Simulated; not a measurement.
System: Ti₂SnC, space group P6_3/mmc (No. 194).

Structure:
```xyz
8
Lattice="3.1758 0.0000 0.0000 -1.5879 2.7503 0.0000 0.0000 0.0000 13.7938" Properties=species:S:1:pos:R:3 pbc="T T T"
Ti    0.0000    1.8336    1.1101
Ti    0.0000    1.8336    5.7868
Ti    1.5879    0.9168    8.0070
Ti    1.5879    0.9168   12.6837
Sn    0.0000    1.8336   10.3454
Sn    1.5879    0.9168    3.4485
C     0.0000    0.0000    0.0000
C     0.0000    0.0000    6.8969
```

How it was computed, with an electronic-structure code: third-order Birch-Murnaghan fit to density functional energies at scaled volumes of the given relaxed cell, shape and atoms relaxed at each volume; energies count from the fitted minimum; plane waves with PAW datasets, Γ-centred k mesh. Level: PBE, no spin polarisation.

| setting | value |
| --- | --- |
| wave cutoff | 420 eV |
| k mesh | 12×12×4 |
| occupations | Gaussian |
| smearing width | 0.1 eV |

Describe the result: the energy above the minimum against volume. The volume takes the values 13.253, 13.705, 14.157, 14.609, 15.060, 15.512, 15.964, 16.566 Å³/atom.

A third-order Birch–Murnaghan fit gives V0 = 15.06 Å³/atom, B0 = 134 GPa and B′ = 4.8. The energy above the minimum is 115.7 meV/atom at volume 13.253 Å³/atom and 52.4 meV/atom at 16.566 Å³/atom; the lowest computed point is at volume 15.060 Å³/atom (−0.1 meV/atom), in a single well. The solid is metallic at every point.

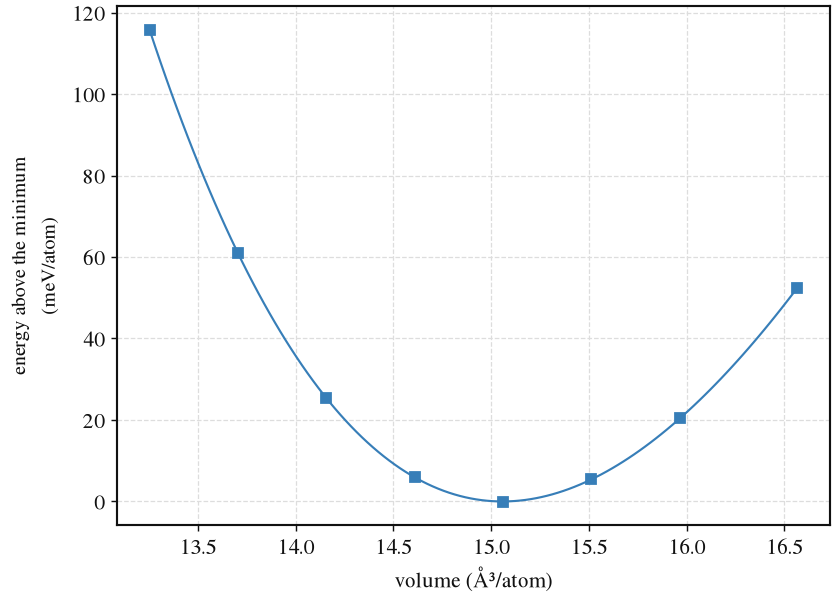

Wall-clock times with 8 atoms in the input, where recorded: PBE cell relaxation, 50 s; PBE fixed-volume relaxation (7 runs), 41 to 60 s each. They ran on 2 threads of Arm Neoverse V1. Launch command: `dft run input.yaml --threads 2 --pin off --max-ram 5120MiB --backend cpu --events-out ev --progress --plain --runs-dir out`. The times give a sense of scale, and aren't a controlled comparison. The hosts were shared, and the program was a development build.
